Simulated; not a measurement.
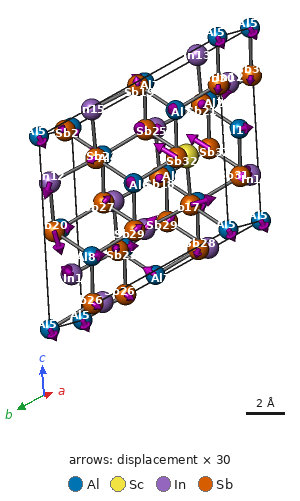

This is a relaxation of a defect cell of composition ScAl$_{8}$In$_{7}$Sb$_{16}$. The starting structure is drawn; purple arrows show the displacements, magnified 30 times.

The picture is a ball-and-stick view of the cell of the calculation, seen from a free direction.

Case: Sc on a In site (c), charge +0, atoms relaxed at the host's cell.

Computed with an electronic-structure code, DFT PBE, scalar-relativistic, plane waves, PAW. Set-up: plane-wave cutoff 420 eV; k-point mesh 2 × 2 × 2; occupations gaussian; smearing width 0.02 eV; mesh shifted by (0.5, 0.5, 0.5); no spin polarisation; atoms relaxed in a fixed cell; force threshold 0.025 eV/Å; at most 45 steps.

> Describe the change and its energy.

The largest moves, 0.050 Å, are those of Sb atoms. Largest moves by element: Sb 0.050 Å, In 0.034 Å, Al 0.028 Å. Sc stays in place. The cell doesn't change. Near-neighbour distances that change, for instance: In–Sb 2.848 → 2.866 Å, Al–Sb 2.717 → 2.710 Å, In–Sb 2.848 → 2.842 Å. Among the angles between lasting bonds that change: Sb–Sc–Sb 105.6° → 103.6°. The energy falls by 14.3 meV per cell of the calculation in 2 accepted moves (3 points after the start). Largest force component: 0.11 eV/Å at the start, 0.014 eV/Å at the end. 1 step only repeated the SCF at the same geometry.

Cost: the PBE relaxation behind this (32 atoms in its input) needed 2 min of wall time on 4 threads of Arm Neoverse V2, with a peak memory of 3.4 GiB. Launch command: `dft run input.yaml --threads 4 --pin off --max-ram 10240MiB --backend cpu --events-out ev --progress --plain --runs-dir out`. The machine was shared with other jobs. The program was a development build.
